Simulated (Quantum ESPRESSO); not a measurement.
Single-point calculation, with input and output: C (part 1 of 2)

- system: C (8 atoms in the cell)
- method: Kohn-Sham DFT of a periodic cell, LDA, GBRV 1.5 LDA, no spin polarisation (Quantum ESPRESSO 7.5)

The structure derives from an entry of the Crystallography Open Database. The volume is scaled by 0.94.

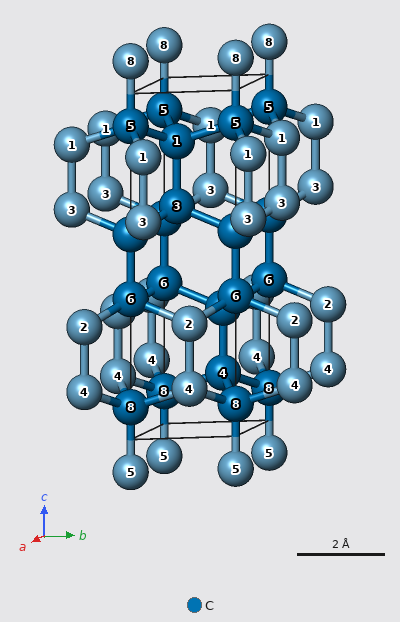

Figure 1. The structure as given in the input (ball-and-stick view of the cell of the calculation, seen slightly off an axis; neighbours outside the cell are drawn fainter; atoms are numbered from 1 in the order of the input). Near neighbours in the crystal (not all of them lie inside the picture): C has 4 C at 1.51 Å.

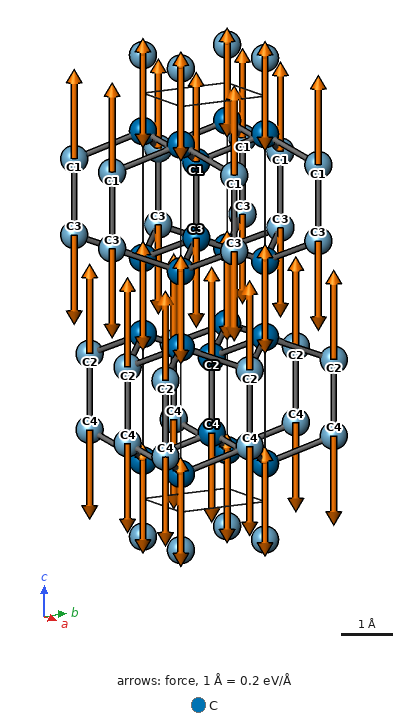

Figure 2. Forces on the atoms as orange arrows (ball-and-stick view of the cell of the calculation, seen slightly off an axis; neighbours outside the cell are drawn fainter; atoms are numbered from 1 in the order of the input). The largest act on C5, C6, C7, C8 (0.37 eV/Å); C1, C2, C3, C4 (0.36 eV/Å). The geometry is not a stationary point of this energy.

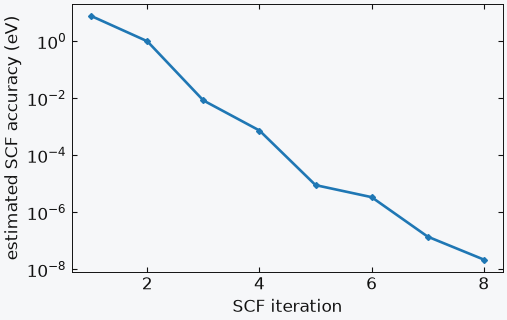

Figure 3. Convergence of the self-consistent field: estimated SCF accuracy against the iteration. The field takes 8 iterations in all.

The input and output of the run follow.

The input
```
&CONTROL
  calculation = 'scf'
  prefix = 'pwscf'
  outdir = './tmp'
  pseudo_dir = './pseudo'
  tprnfor = .true.
  tstress = .true.
  disk_io = 'nowf'
/
&SYSTEM
  ibrav = 0
  nat = 8
  ntyp = 1
  ecutwfc = 45
  ecutrho = 360
  nbnd = 24
  occupations = 'smearing'
  smearing = 'fd'
  degauss = 0.00367493
/
&ELECTRONS
  conv_thr = 1.6d-09
  electron_maxstep = 120
  mixing_beta = 0.5
/
ATOMIC_SPECIES
C     12.0110 c_lda_v1.2.uspp.F.UPF
CELL_PARAMETERS angstrom
   2.4706141248    0.0000000000    0.0000000000
  -1.2353070624    2.1396145950    0.0000000000
   0.0000000000    0.0000000000    8.0689487361
ATOMIC_POSITIONS crystal
C      0.6666666667    0.3333333333    0.8437500000
C      0.3333333333    0.6666666667    0.3437500000
C      0.6666666667    0.3333333333    0.6562500000
C      0.3333333333    0.6666666667    0.1562500000
C      0.0000000000    0.0000000000    0.9062500000
C      0.0000000000    0.0000000000    0.4062500000
C      0.0000000000    0.0000000000    0.5937500000
C      0.0000000000    0.0000000000    0.0937500000
K_POINTS automatic
12 12 4 0 0 0
```

Command:
```bash
OMP_NUM_THREADS=1 mpirun -n 2 pw.x -nk 2 -in pw.in > pw.out
```

The program's output
```
This program is part of the open-source Quantum ESPRESSO suite
     for quantum simulation of materials; please cite
         "P. Giannozzi et al., J. Phys.:Condens. Matter 21 395502 (2009);
         "P. Giannozzi et al., J. Phys.:Condens. Matter 29 465901 (2017);
         "P. Giannozzi et al., J. Chem. Phys. 152 154105 (2020);
          URL
     in publications or presentations arising from this work. More details at

     Message from routine setup:
     using ibrav=0 with symmetry is DISCOURAGED, use correct ibrav instead

     K-points division:     npool     =       2
     Subspace diagonalization in iterative solution of the eigenvalue problem:
     a serial algorithm will be used

     G-vector sticks info
     --------------------
     sticks:   dense  smooth     PW     G-vecs:    dense   smooth      PW
     Sum         547     265     85                33111    11657    2161

     Using Slab Decomposition

     bravais-lattice index     =            0
     lattice parameter (alat)  =       4.6688  a.u.
     unit-cell volume          =     287.8419 (a.u.)^3
     number of atoms/cell      =            8
     number of atomic types    =            1
     number of electrons       =        32.00
     number of Kohn-Sham states=           24
     kinetic-energy cutoff     =      45.0000  Ry
     charge density cutoff     =     360.0000  Ry
     scf convergence threshold =      1.6E-09
     mixing beta               =       0.5000
     number of iterations used =            8  plain     mixing
     Exchange-correlation= SLA  PZ   NOGX NOGC
                           (   1   1   0   0   0   0   0)

     celldm(1)=   4.668784  celldm(2)=   0.000000  celldm(3)=   0.000000
     celldm(4)=   0.000000  celldm(5)=   0.000000  celldm(6)=   0.000000

     crystal axes: (cart. coord. in units of alat)
               a(1) = (   1.000000   0.000000   0.000000 )
               a(2) = (  -0.500000   0.866025   0.000000 )
               a(3) = (   0.000000   0.000000   3.265969 )

     reciprocal axes: (cart. coord. in units 2 pi/alat)
               b(1) = (  1.000000  0.577350 -0.000000 )
               b(2) = (  0.000000  1.154701  0.000000 )
               b(3) = (  0.000000 -0.000000  0.306188 )

     PseudoPot. # 1 for C  read from file:
     c_lda_v1.2.uspp.F.UPF
     Pseudo is Ultrasoft + core correction, Zval =  4.0
     Generated by new atomic code, or converted to UPF format
     Using radial grid of  721 points,  4 beta functions with:
                l(1) =   0
                l(2) =   0
                l(3) =   1
                l(4) =   1
     Q(r) pseudized with  8 coefficients,  rinner =    1.100   1.100   1.100

     atomic species   valence    mass     pseudopotential
     C                 4.00    12.01100     C ( 1.00)

     24 Sym. Ops., with inversion, found (12 have fractional translation)

   Cartesian axes

     site n.     atom                  positions (alat units)
         1        C      tau(   1) = (   0.5000000   0.2886751   2.7556612  )
         2        C      tau(   2) = (  -0.0000000   0.5773503   1.1226768  )
         3        C      tau(   3) = (   0.5000000   0.2886751   2.1432920  )
         4        C      tau(   4) = (  -0.0000000   0.5773503   0.5103076  )
         5        C      tau(   5) = (   0.0000000   0.0000000   2.9597843  )
         6        C      tau(   6) = (   0.0000000   0.0000000   1.3267998  )
         7        C      tau(   7) = (   0.0000000   0.0000000   1.9391690  )
         8        C      tau(   8) = (   0.0000000   0.0000000   0.3061846  )

     number of k points=    57  Fermi-Dirac smearing, width (Ry)=  0.0037
                       cart. coord. in units 2pi/alat
        k(    1) = (   0.0000000   0.0000000   0.0000000), wk =   0.0034722
        k(    2) = (   0.0000000   0.0000000   0.0765470), wk =   0.0069444
        k(    3) = (   0.0000000   0.0000000  -0.1530939), wk =   0.0034722
        k(    4) = (   0.0000000   0.0962250   0.0000000), wk =   0.0208333
        k(    5) = (   0.0000000   0.0962250   0.0765470), wk =   0.0416667
        k(    6) = (   0.0000000   0.0962250  -0.1530939), wk =   0.0208333
        k(    7) = (   0.0000000   0.1924501   0.0000000), wk =   0.0208333
        k(    8) = (   0.0000000   0.1924501   0.0765470), wk =   0.0416667
        k(    9) = (   0.0000000   0.1924501  -0.1530939), wk =   0.0208333
        k(   10) = (   0.0000000   0.2886751   0.0000000), wk =   0.0208333
        k(   11) = (   0.0000000   0.2886751   0.0765470), wk =   0.0416667
        k(   12) = (   0.0000000   0.2886751  -0.1530939), wk =   0.0208333
        k(   13) = (   0.0000000   0.3849002   0.0000000), wk =   0.0208333
        k(   14) = (   0.0000000   0.3849002   0.0765470), wk =   0.0416667
        k(   15) = (   0.0000000   0.3849002  -0.1530939), wk =   0.0208333
        k(   16) = (   0.0000000   0.4811252   0.0000000), wk =   0.0208333
        k(   17) = (   0.0000000   0.4811252   0.0765470), wk =   0.0416667
        k(   18) = (   0.0000000   0.4811252  -0.1530939), wk =   0.0208333
        k(   19) = (   0.0000000  -0.5773503   0.0000000), wk =   0.0104167
        k(   20) = (   0.0000000  -0.5773503   0.0765470), wk =   0.0208333
        k(   21) = (   0.0000000  -0.5773503  -0.1530939), wk =   0.0104167
        k(   22) = (   0.0833333   0.1443376   0.0000000), wk =   0.0208333
        k(   23) = (   0.0833333   0.1443376   0.0765470), wk =   0.0416667
        k(   24) = (   0.0833333   0.1443376  -0.1530939), wk =   0.0208333
        k(   25) = (   0.0833333   0.2405626   0.0000000), wk =   0.0416667
        k(   26) = (   0.0833333   0.2405626   0.0765470), wk =   0.0833333
        k(   27) = (   0.0833333   0.2405626  -0.1530939), wk =   0.0416667
        k(   28) = (   0.0833333   0.3367877   0.0000000), wk =   0.0416667
        k(   29) = (   0.0833333   0.3367877   0.0765470), wk =   0.0833333
        k(   30) = (   0.0833333   0.3367877  -0.1530939), wk =   0.0416667
        k(   31) = (   0.0833333   0.4330127   0.0000000), wk =   0.0416667
        k(   32) = (   0.0833333   0.4330127   0.0765470), wk =   0.0833333
        k(   33) = (   0.0833333   0.4330127  -0.1530939), wk =   0.0416667
        k(   34) = (   0.0833333   0.5292377   0.0000000), wk =   0.0416667
        k(   35) = (   0.0833333   0.5292377   0.0765470), wk =   0.0833333
        k(   36) = (   0.0833333   0.5292377  -0.1530939), wk =   0.0416667
        k(   37) = (   0.1666667   0.2886751   0.0000000), wk =   0.0208333
        k(   38) = (   0.1666667   0.2886751   0.0765470), wk =   0.0416667
        k(   39) = (   0.1666667   0.2886751  -0.1530939), wk =   0.0208333
        k(   40) = (   0.1666667   0.3849002   0.0000000), wk =   0.0416667
        k(   41) = (   0.1666667   0.3849002   0.0765470), wk =   0.0833333
        k(   42) = (   0.1666667   0.3849002  -0.1530939), wk =   0.0416667
        k(   43) = (   0.1666667   0.4811252   0.0000000), wk =   0.0416667
        k(   44) = (   0.1666667   0.4811252   0.0765470), wk =   0.0833333
        k(   45) = (   0.1666667   0.4811252  -0.1530939), wk =   0.0416667
        k(   46) = (   0.1666667   0.5773503   0.0000000), wk =   0.0208333
        k(   47) = (   0.1666667   0.5773503   0.0765470), wk =   0.0416667
        k(   48) = (   0.1666667   0.5773503  -0.1530939), wk =   0.0208333
        k(   49) = (   0.2500000   0.4330127   0.0000000), wk =   0.0208333
        k(   50) = (   0.2500000   0.4330127   0.0765470), wk =   0.0416667
        k(   51) = (   0.2500000   0.4330127  -0.1530939), wk =   0.0208333
        k(   52) = (   0.2500000   0.5292377   0.0000000), wk =   0.0416667
        k(   53) = (   0.2500000   0.5292377   0.0765470), wk =   0.0833333
        k(   54) = (   0.2500000   0.5292377  -0.1530939), wk =   0.0416667
        k(   55) = (   0.3333333   0.5773503   0.0000000), wk =   0.0069444
        k(   56) = (   0.3333333   0.5773503   0.0765470), wk =   0.0138889
        k(   57) = (   0.3333333   0.5773503  -0.1530939), wk =   0.0069444

     Dense  grid:    33111 G-vectors     FFT dimensions: (  30,  30,  96)

     Smooth grid:    11657 G-vectors     FFT dimensions: (  20,  20,  72)

     Initial potential from superposition of free atoms

     starting charge      31.9997, renormalised to      32.0000
     Starting wfcs are   32 randomized atomic wfcs

     Self-consistent Calculation

     iteration #  1     ecut=    45.00 Ry     beta= 0.50
     Davidson diagonalization with overlap
     ethr =  1.00E-02,  avg # of iterations =  2.7

     total energy              =     -92.22436219 Ry
     estimated scf accuracy    <       0.56315095 Ry

     iteration #  2     ecut=    45.00 Ry     beta= 0.50
     Davidson diagonalization with overlap
     ethr =  1.76E-03,  avg # of iterations =  1.2

     total energy              =     -92.20766975 Ry
     estimated scf accuracy    <       0.07674384 Ry

     iteration #  3     ecut=    45.00 Ry     beta= 0.50
     Davidson diagonalization with overlap
     ethr =  2.40E-04,  avg # of iterations =  4.5

     total energy              =     -92.21693576 Ry
     estimated scf accuracy    <       0.00061547 Ry

     iteration #  4     ecut=    45.00 Ry     beta= 0.50
     Davidson diagonalization with overlap
     ethr =  1.92E-06,  avg # of iterations =  8.3

     total energy              =     -92.21705734 Ry
     estimated scf accuracy    <       0.00005418 Ry

     iteration #  5     ecut=    45.00 Ry     beta= 0.50
     Davidson diagonalization with overlap
     ethr =  1.69E-07,  avg # of iterations =  2.0

     total energy              =     -92.21706337 Ry
     estimated scf accuracy    <       0.00000066 Ry

     iteration #  6     ecut=    45.00 Ry     beta= 0.50
     Davidson diagonalization with overlap
     ethr =  2.07E-09,  avg # of iterations =  2.9

     total energy              =     -92.21706369 Ry
     estimated scf accuracy    <       0.00000025 Ry

     iteration #  7     ecut=    45.00 Ry     beta= 0.50
     Davidson diagonalization with overlap
     ethr =  7.77E-10,  avg # of iterations =  1.1

     total energy              =     -92.21706371 Ry
     estimated scf accuracy    <       0.00000001 Ry

     iteration #  8     ecut=    45.00 Ry     beta= 0.50
     Davidson diagonalization with overlap
     ethr =  4.20E-11,  avg # of iterations =  2.1

     End of self-consistent calculation

          k = 0.0000 0.0000 0.0000 (  1401 PWs)   bands (ev):

    -7.9341  -6.1704  -6.1182  -1.6983   0.1494   7.3855   7.4690  11.1697
    11.1697  12.2926  12.2926  12.5359  12.5359  14.1353  14.3776  14.3776
    19.6492  19.6492  20.2114  21.5264  21.5264  22.3007  22.5747  22.5747

          k = 0.0000 0.0000 0.0765 (  1431 PWs)   bands (ev):

    -7.8214  -6.9241  -5.1527  -2.6403   1.2769   5.2352   9.6398  11.2517
    11.2517  11.8806  11.8806  13.0359  13.0359  13.4196  14.1683  14.1683
    19.8913  19.8913  20.6043  21.1518  21.1518  22.0181  22.8363  22.8365

          k = 0.0000 0.0000-0.1531 (  1436 PWs)   bands (ev):

    -7.4841  -7.4841  -3.9657  -3.9657   3.1529   3.1529  11.4934  11.4934
    11.4934  11.4934  11.7312  11.7312  13.6559  13.6559  13.6559  13.6559
    20.4808  20.4808  20.4808  20.4808  21.3656  21.3656  23.2270  23.2270

          k = 0.0000 0.0962 0.0000 (  1441 PWs)   bands (ev):

    -7.7567  -5.9962  -5.9432  -1.5427   0.3183   7.4722   7.5571  10.2952
    10.7694  11.4909  11.7233  11.9883  12.1678  13.6629  13.8412  14.0939
    19.7963  20.0730  20.5266  21.4786  22.1300  22.4643  22.7500  22.9874

          k = 0.0000 0.0962 0.0765 (  1447 PWs)   bands (ev):

    -7.6442  -6.7481  -4.9801  -2.4765   1.4349   5.3574   9.6653  10.3845
    10.8563  11.0456  11.5242  12.2571  12.7204  13.1900  13.4911  13.8845
    19.9062  20.3173  20.8034  21.2624  21.6631  22.3091  22.9106  23.3545

          k = 0.0000 0.0962-0.1531 (  1448 PWs)   bands (ev):

    -7.3073  -7.3073  -3.7964  -3.7964   3.2963   3.2963  10.6336  10.6336
    11.1126  11.1126  11.6555  11.6555  12.9370  12.9370  13.3634  13.3634
    20.3718  20.3718  20.9282  20.9282  21.7735  21.7735  23.2309  23.2309

          k = 0.0000 0.1925 0.0000 (  1445 PWs)   bands (ev):

    -7.2260  -5.4757  -5.4200  -1.0777   0.8152   7.6491   7.7400   8.2800
     9.5868   9.8693   9.8875  11.2402  11.3360  11.9873  13.0981  13.3900
    19.7374  20.8563  21.0596  21.2265  22.3003  23.5744  23.7957  23.8440

          k = 0.0000 0.1925 0.0765 (  1452 PWs)   bands (ev):

    -7.1140  -6.2220  -4.4646  -1.9877   1.8983   5.6938   8.3208   9.0652
     9.5891   9.9811  10.5678  10.7011  11.6999  11.9652  12.7784  13.1787
    19.7321  20.4758  21.3234  21.6766  22.2658  22.8837  23.6312  23.7996

          k = 0.0000 0.1925-0.1531 (  1450 PWs)   bands (ev):

    -6.7786  -6.7786  -3.2909  -3.2909   3.7106   3.7106   8.6078   8.6078
    10.2572  10.2572  10.8305  10.8305  11.8295  11.8295  12.6423  12.6423
    19.9817  19.9817  22.0056  22.0056  22.1329  22.1329  23.5839  23.5839

          k = 0.0000 0.2887 0.0000 (  1453 PWs)   bands (ev):

    -6.3480  -4.6167  -4.5550  -0.3102   1.5916   5.7380   6.9221   7.0521
     8.2359   8.7411   8.9552   9.9296  10.3875  10.4394  12.0542  12.5763
    19.3897  20.6677  20.9164  22.0264  22.4795  23.8652  23.9792  25.2205

          k = 0.0000 0.2887 0.0765 (  1450 PWs)   bands (ev):

    -6.2368  -5.3524  -3.6143  -1.1846   2.6115   5.7405   6.0378   6.9826
     7.8895   9.0527   9.4752   9.8038  10.2118  11.1149  11.9622  12.3624
    19.3929  20.1003  21.4421  22.2838  22.3318  23.6221  24.2170  24.6092

          k = 0.0000 0.2887-0.1531 (  1456 PWs)   bands (ev):

    -5.9041  -5.9041  -2.4589  -2.4589   4.2842   4.2842   6.2443   6.2443
     8.7502   8.7502   9.3406   9.3406  11.3892  11.3892  11.8142  11.8142
    19.5864  19.5864  21.9239  21.9239  23.1384  23.1384  23.9061  23.9061
```

The LDA single point behind this (8 atoms in its input) took 9.8 s of wall time on 2 MPI ranks of Arm Neoverse V2. The host was shared, so the time is rough.
